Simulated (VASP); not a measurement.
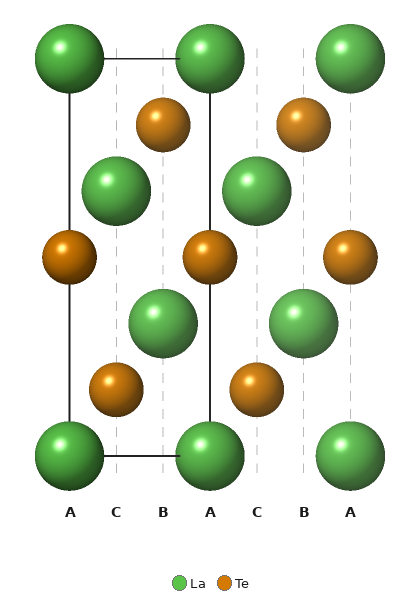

The picture looks along a close-packed row of the hexagonal mesh; [111] points upwards. The dashed lines mark the three columns A (0, 0), B (1/3, 2/3) and C (2/3, 1/3). The box is the hexagonal cell of the face-centred cubic lattice. The sequence starts with the first layer at or above the cell's origin.

LaTe. Coordinates: the geometry relaxed with VASP Kohn-Sham DFT of a periodic cell, vdW-DF-cx, VASP PAW PBE potentials, recommended in VASP 6.6.1.

### Give the sequence of layers in one repeat, with element and column.

La(A) – Te(C) – La(B) – Te(A) – La(C) – Te(B) (six layers in 11.10 Å).

### How are the Te layers alone stacked?

Te layers alone: CAB, the cubic close-packed type.

### Which positions between or in the Te layers do the other atoms fill?

La: three octahedral sites in each hexagonal cell.

Run time: the vdW-DF-cx cell relaxation behind this (2 atoms in its input) took 3.8 min of wall time on one MPI rank of Intel Xeon Platinum 8259CL (Skylake/Cascade Lake). Command: `mpirun -np 1 vasp_std > vasp.out`. The host was shared, so the time is rough.
